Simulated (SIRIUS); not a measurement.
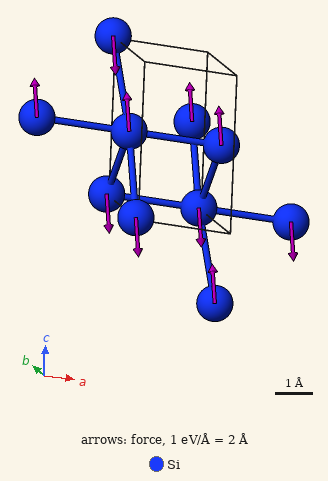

Starting geometry of crystalline Si (set up in P-1) (coarse preliminary run) with the computed forces as purple arrows. Style: ball-and-stick. Shown: the cell of the calculation, slightly off an axis.

The run lets cell and atoms move.

Level of theory: Kohn-Sham DFT of a periodic cell, PBE, dojo-sr-PBE-0.4.1-standard (SIRIUS 7.10.0). Set-up: plane-wave cutoff 489.8 eV; k-point mesh 5 × 5 × 3; occupations fermi-dirac; smearing width 0.05 eV; target pressure 10 GPa; optimiser BFGS; no spin polarisation.

Question: What follows when this structure is relaxed?

Answer: It isn't relaxed: the largest force vector, on Si atoms, is 0.57 eV/Å. The final displacements have little in common with the starting forces (cosine between the two patterns 0.19). The largest moves relative to the cell, 0.12 Å, are those of Si atoms. The volume changes by −13.7 %, with a 2.610 → 2.397 Å (−8.2 %), b 2.865 → 2.871 Å (+0.2 %), c 4.641 → 4.245 Å (−8.5 %), α 97.9° → 97.6°, β 100.2° → 90.1°, γ 95.8° → 90.0°. Some distances before and after: Si–Si 3.105 → 2.713 Å, Si–Si 2.664 → 2.401 Å, Si–Si 2.610 → 2.397 Å, Si–Si 2.468 → 2.399 Å. Among the angles between lasting bonds that change: Si–Si–Si 106.1° → 90.3°, Si–Si–Si 73.9° → 89.7°, Si–Si–Si 168.8° → 179.5°. The space group stays P-1 (No. 2). The energy falls by 0.491 eV per cell of the calculation in 20 geometry steps. With the target pressure of 10 GPa, the enthalpy E + pV changes by −0.778 eV per cell of the calculation. The largest force component goes from 0.48 to 0.012 eV/Å. Pressure: −4.52 GPa at the start and 9.94 GPa at the end.

Time and hardware: the PBE cell relaxation behind this (2 atoms in its input) took 1.7 min of wall time on one thread of Arm Neoverse V2. The host was shared, so the time is rough.
